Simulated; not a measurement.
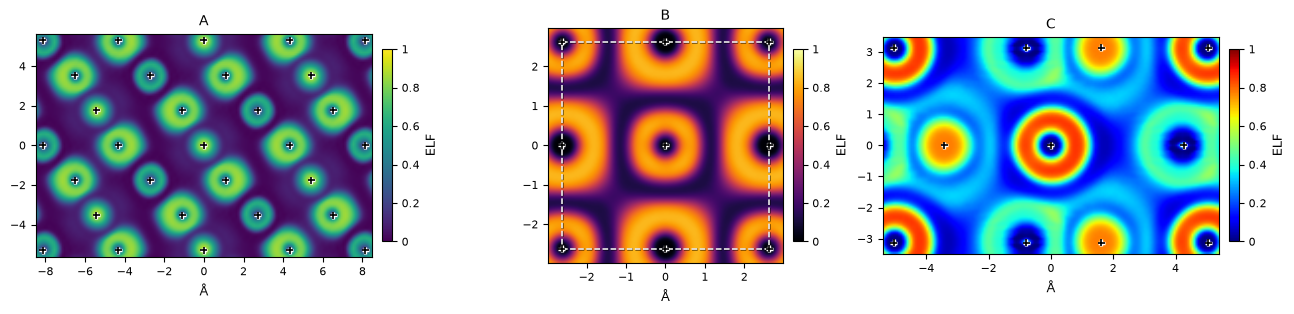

The electron localisation function of 3 systems, each on a plane through atoms (crosses mark nuclei in the plane).

Theory: Kohn-Sham DFT of a periodic cell, PBE, built-in PAW.

System 1: NaFeO2, the (110) plane of the conventional cell. Space group R-3m; a structure from a database of computed crystals, not necessarily the ambient phase; spin-polarised.

System 2: LaGe3Rh, the (110) plane of the conventional cell. Space group I4mm; a structure from a database of computed crystals, not necessarily the ambient phase.

```
CELL_PARAMETERS angstrom
4.43219 0.00000 0.00000
0.00000 4.43219 0.00000
0.00000 0.00000 10.10131
ATOMIC_POSITIONS crystal
La 0.00000 0.00000 0.57868
La 0.50000 0.50000 0.07868
Rh 0.00000 0.00000 0.23888
Rh 0.50000 0.50000 0.73888
Ge 0.00000 0.00000 0.00038
Ge 0.50000 0.50000 0.50038
Ge 0.00000 0.50000 0.34193
Ge 0.50000 0.00000 0.84193
Ge 0.50000 0.00000 0.34193
Ge 0.00000 0.50000 0.84193
```

System 3: ZrS, the (001) plane of the conventional cell. Space group Fm-3m.

```
Zr S
1.0
     5.25000    0.00000    0.00000
     0.00000    5.25000    0.00000
     0.00000    0.00000    5.25000
Zr S
4 4
Direct
  0.00000 0.00000 0.00000
  0.50000 0.50000 0.00000
  0.50000 0.00000 0.50000
  0.00000 0.50000 0.50000
  0.50000 0.00000 0.00000
  0.00000 0.50000 0.00000
  0.00000 0.00000 0.50000
  0.50000 0.50000 0.50000
```

Q: Which map belongs to which system?

A: Panel A is system 1, NaFeO2: the plane holds Fe, Na and O. Fe–O (2.08 Å): the ELF peaks at about 0.80 in the valence shell of O, 0.6 Å from its nucleus, and is about 0.20 at the midpoint: no shared electron pair shows on this line. Panel B is system 3, ZrS: the plane holds Zr and S. Zr–S (2.62 Å): the ELF peaks at about 0.85 in the valence shell of S, 0.8 Å from its nucleus, and is about 0.25 at the midpoint: no shared electron pair shows on this line. Panel C is system 2, LaGe3Rh: the plane holds La, Rh and Ge. Ge–Rh (2.41 Å): the ELF is about 0.35 at the midpoint.

Wall-clock times: PBE single point (2 runs, 2 to 5 atoms), 1.2 to 9.8 s each; PBE cell relaxation (4 atoms), 31 s. They ran on 2 threads of Arm Neoverse V1 or Intel Xeon 6975P-C (Granite Rapids). Launch command: `dft run input.yaml --threads 2 --pin off --max-ram 5632MiB --backend cpu --events-out ev --progress --plain --runs-dir out`. Each time covers all that its run computed. The hosts were shared, so the times are rough. The program was a development build.
